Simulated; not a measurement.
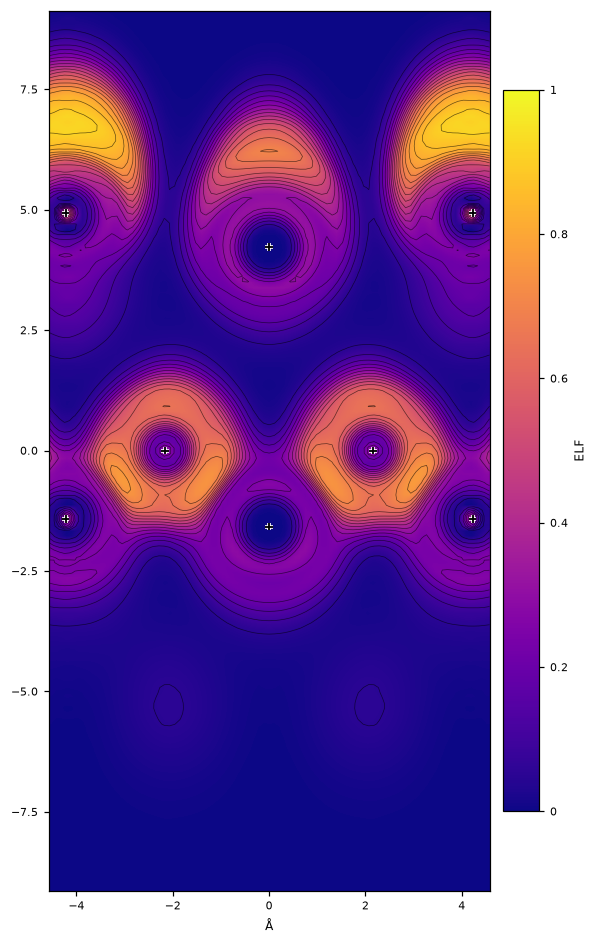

The ELF on a plane through atoms (crosses mark nuclei in the plane).

These are results of DFT PBE, scalar-relativistic, plane waves, PAW, not measurements.

Candidates:
A. In₂Ga₂As₃ (slab), a = 6.00 Å, b = 5.95 Å, c = 23.93 Å, α = 90.00°, β = 90.00°, γ = 90.00°. 
B. Ca₃CrF₈ (cell charge +1, with a compensating background) (cell with a defect), a = 5.51 Å, b = 5.51 Å, c = 5.51 Å, α = 90.00°, β = 90.00°, γ = 90.00°. Spin-polarised.

**Which candidate gave the map?**

Candidate A: In₂Ga₂As₃ on the (11̄0) plane of the calculation cell, a cut from vacuum to vacuum, which holds In, Ga and As. Ga–As (2.51 Å): the ELF peaks at about 0.75 between the atoms. In–As (2.67 Å): the ELF peaks at about 0.75 between the atoms.

Run times: of two timed runs behind this (PBE relaxation), the shorter needed 1.5 s of wall time and the longer 34 min, on 1 to 4 threads of Intel Xeon 6975P-C (Granite Rapids) or Intel Xeon Platinum 8259CL (Skylake/Cascade Lake). Shared hosts; development build.
